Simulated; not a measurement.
# BN: 6 runs along one coordinate

System: BN (C222₁, 4 atoms in the cell).
Method: DFT r2SCAN, scalar-relativistic, plane waves, PAW, no spin polarisation.

The 6 runs differ only in the geometry, by a shift of atoms along one path in a fixed cell. The shift s is measured from run 4: B1 moves along the Cartesian direction (0.00, 1.00, 0.00), and B2, N3 and N4 with it in fixed proportion. The structure derives from a Materials Project entry.

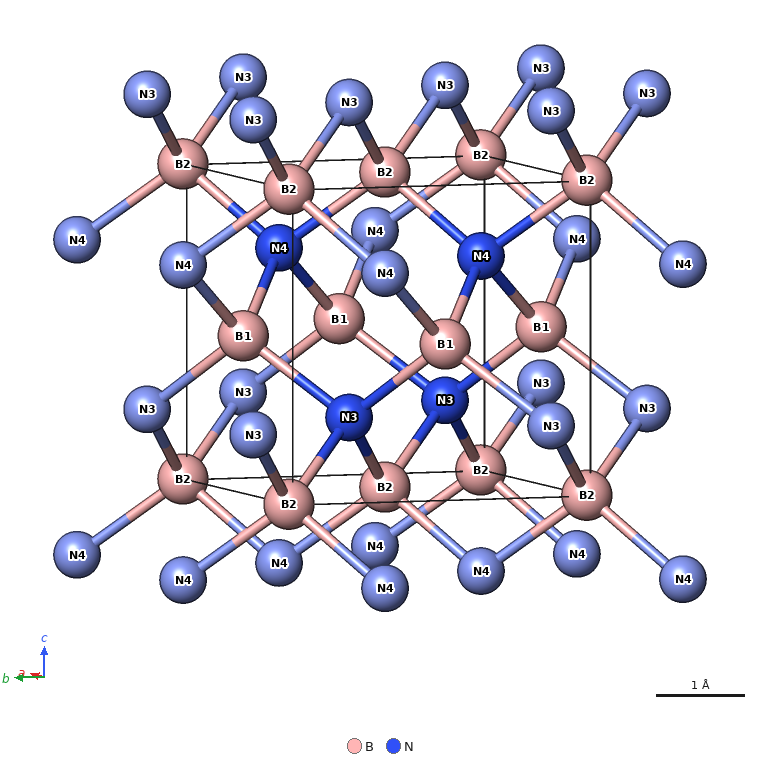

Figure 1. The structure of run 4 (ball-and-stick view of the cell 2 times as large as that of the calculation, set on its symmetry axes, seen at an oblique angle; neighbours outside the cell are drawn fainter; atoms are numbered from 1 in the order of the input). An atom can appear more than once, as a periodic image.

**Input of run 4**
```yaml
crystal:
  lattice:
    - [0.0, -1.813001, -1.813001]
    - [0.0, 1.813001, -1.813001]
    - [3.626002, 0.0, 0.0]
  atoms:
    - { symbol: B, position: [0.4655267703, 0.5344732297, 0.5] }
    - { symbol: B, position: [0.0344732297, -0.0344732297, 0.0] }
    - { symbol: "N", position: [-0.0286198247, 0.4713801753, 0.25] }
    - { symbol: "N", position: [0.5286198247, 0.0286198247, 0.75] }
basis:
  ecutwfc: 500
kpoints:
  mp_grid: { grid: [10, 10, 6] }
hamiltonian:
  xc: r2scan
scf:
  occupations: { method: gaussian, width: 0.05 }
output:
  forces: true
  stress: true
  eigenvalues: true
```

Command:
```bash
dft run input.yaml --threads 2 --pin off --max-ram 5120MiB --backend cpu --events-out ev --progress --plain --runs-dir out
```

Run 5 differs from it as follows:
```diff
-    - { symbol: B, position: [0.4655267703, 0.5344732297, 0.5] }
-    - { symbol: B, position: [0.0344732297, -0.0344732297, 0.0] }
-    - { symbol: "N", position: [-0.0286198247, 0.4713801753, 0.25] }
-    - { symbol: "N", position: [0.5286198247, 0.0286198247, 0.75] }
+    - { symbol: B, position: [0.4586321243, 0.5413678757, 0.5] }
+    - { symbol: B, position: [0.0413678757, -0.0413678757, 0.0] }
+    - { symbol: "N", position: [-0.0343437897, 0.4656562103, 0.25] }
+    - { symbol: "N", position: [0.5343437897, 0.0343437897, 0.75] }
```

**Results, with one run withheld**

| run | shift s of B1 (Å) | free energy per atom, from the lowest run given (meV) | pressure (GPa) | gap on the mesh (eV) | force along the path (eV/Å) |
| --- | --- | --- | --- | --- | --- |
| 1 | −0.3250 | 372.18 | −5.33 | 3.74 | 14.874 |
| 2 | −0.1000 | 0.00 | −5.17 | 4.96 | −1.920 |
| 3 | −0.0500 | 47.91 | −5.24 | 4.80 | −5.739 |
| 4 | 0.0000 | 143.19 | −5.34 | 4.48 | −9.490 |
| 5 | 0.0250 | ? | ? | ? | ? |
| 6 | 0.0500 | 284.67 | −5.37 | 4.02 | −13.122 |

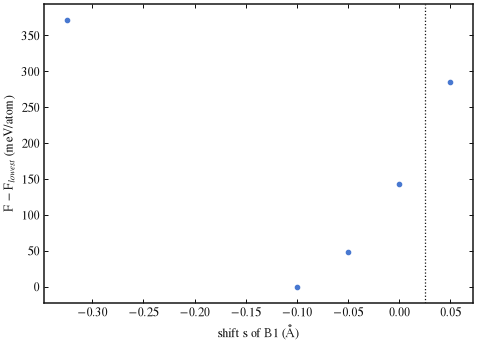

Figure 2. Free energy per atom of the runs given; the dotted line marks run 5.

Fit the runs given and predict run 5.

A cubic polynomial in the coordinate, fitted to the 5 runs given, misses them by at most 0.14 meV per atom. With x = s + 0.0850, it reads F = 9.4309 + 774 x + 9425.5 x² − 405.22 x³ (meV per atom). At run 5 it gives 208.08 meV per atom, and the run itself gives 208.25. The slope of the fit gives a force −dF/ds of −11.332 eV/Å along the path (summed over the atoms that move), and the printed forces give −11.324 eV/Å. The fit has its minimum at s = −0.1260 Å. The gap on the mesh lies between 3.74 eV (run 1) and 4.96 eV (run 2); run 5 has 4.27 eV. These are gaps of this functional on this mesh, which can miss the band edges; they aren't the measured gap.

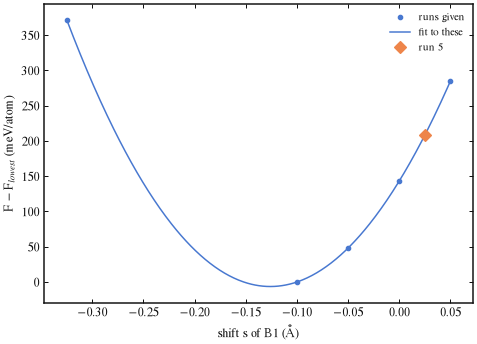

Figure 3. The fit and the withheld run.

**Output, shortened to warnings, some set-up lines, iterations and results (run 5)**
```
Basis set: ecut = 500 eV, 609 PW (Γ), exchange–correlation on 80×80×108 points (64 copies of the dense FFT grid, shifted against one another)
Symmetry: 4 space group operations
k-points: 124 of 600 (time reversal used)
Initial density: superposition of atomic densities (neutral atoms: chi_scale 0, normalization atom), corrected by the library's trained network
[...]
SCF iter   1: F=—  HF=-1086.971826 eV  |F-HF|=—  |Δ(HF+E_count)|=         —  Δρ=1.17e-2  dr2=2.41e-2  dr2_τ=6.03e-1  ethr=1.77e-3  ⟨swp⟩=5.9  Hψ=8735  notcnv=0
SCF iter   2: F=—  HF=-1087.150483 eV  |F-HF|=—  |Δ(HF+E_count)|=   1.79e-1  Δρ=6.66e-3  dr2=3.71e-3  dr2_τ=4.63e-4  ethr=1.51e-4  ⟨swp⟩=2.1  Hψ=3979  notcnv=0
SCF iter   3: F=—  HF=-1087.150983 eV  |F-HF|=—  |Δ(HF+E_count)|=   5.00e-4  Δρ=1.69e-3  dr2=2.63e-4  dr2_τ=6.23e-5  ethr=2.32e-5  ⟨swp⟩=2.0  Hψ=2213  notcnv=0
SCF iter   4: F=—  HF=-1087.151015 eV  |F-HF|=—  |Δ(HF+E_count)|=   3.14e-5  Δρ=1.91e-4  dr2=5.98e-6  dr2_τ=5.06e-7  ethr=1.65e-6  ⟨swp⟩=2.0  Hψ=2483  notcnv=0
SCF iter   5: F=—  HF=-1087.151013 eV  |F-HF|=—  |Δ(HF+E_count)|=   1.87e-6  Δρ=8.28e-5  dr2=1.34e-6  dr2_τ=7.59e-8  ethr=3.74e-8  ⟨swp⟩=2.0  Hψ=2464  notcnv=0
SCF iter   6: F=—  HF=-1087.151013 eV  |F-HF|=—  |Δ(HF+E_count)|=   9.05e-9  Δρ=2.32e-5  dr2=1.06e-7  dr2_τ=1.40e-9  ethr=8.37e-9  ⟨swp⟩=2.7  Hψ=2469  notcnv=0
SCF iter   7: F=-1087.151013 eV  HF=-1087.151013 eV  |F-HF|=3.07e-10  |Δ(HF+E_count)|=   1.97e-9  Δρ=2.33e-6  dr2=1.00e-9  dr2_τ=2.45e-11  ethr=6.25e-10  ⟨swp⟩=4.2  Hψ=5149  …
SCF 1 converged in 7 iterations: F = -1087.151013 eV  dr2 = 1.00e-9
SCF converged after 7 iterations
Free energy (F): -1087.151013 eV
Harris-Foulkes:  -1087.151013 eV  (|F-HF|=3.07e-10)
Internal energy: -1087.151013 eV  (E = F + TS)
E sigma→0 (E₀):  -1087.151013 eV
Fermi energy:    13.186779 eV
--- Per-component energies (eV) ---
  E_band       = 44.283902
  E_kinetic    = 369.387800
  E_local      = -346.075416  (includes V_loc(G=0)·N_el)
  E_nonlocal   = 111.620103
  E_hartree    = 97.968177
  E_xc         = -184.039960
  E_vxc        = -254.718560  (∫ρ·V_xc dr)
  E_paw        = -418.545809  (= ΣΔE_a)
  E_vpaw       = -45.827451  (= ΣTr[D̂ρ^β])
  E_aug_tail   = 0.000034  (compensation charges beyond the density's cutoff)
  E_vtau       = 13.961517  (kinetic-family band-sum trace: ∫τ·v_τ [+ j·A + Jᵃ·Aᵃ] dr)
  E_ewald      = -717.369929
  E_core_change = -0.096013  (= ΣΔE_core)
  E_smearing   = -0.000000  (= −TS)
  E_closure    = -0.000000  (closes the sum)
  Σ components = -1087.151013   (vs F -1087.151013, Δ=0.00e0)
--- Forces (eV/Å), atoms counted from 1 ---
  atom   1  B      0.00000000    -2.93090743     0.00000000
  atom   2  B      0.00000000     2.93090743     0.00000000
  atom   3  N      0.00000000     0.00000000    -3.28991524
  atom   4  N      0.00000000     0.00000000     3.28991524
  max |Σ_I F_I| component: 0.00e0 eV/Å
--- Stress (GPa, compression-positive) ---
       -0.669718       0.000000       0.000000
        0.000000      -8.411847       0.000000
        0.000000       0.000000      -7.018085
  P = ⅓ Tr σ = -5.3666 GPa (-53.666 kbar)
```

Time and hardware: 6 timed runs behind this (r2SCAN single point; inputs of 4 atoms) took 6.2 to 8.9 s of wall time each (median 6.9 s), on 2 threads of Intel Xeon at 2.5 GHz (Skylake/Cascade Lake). The hosts were shared, and the program was a development build.
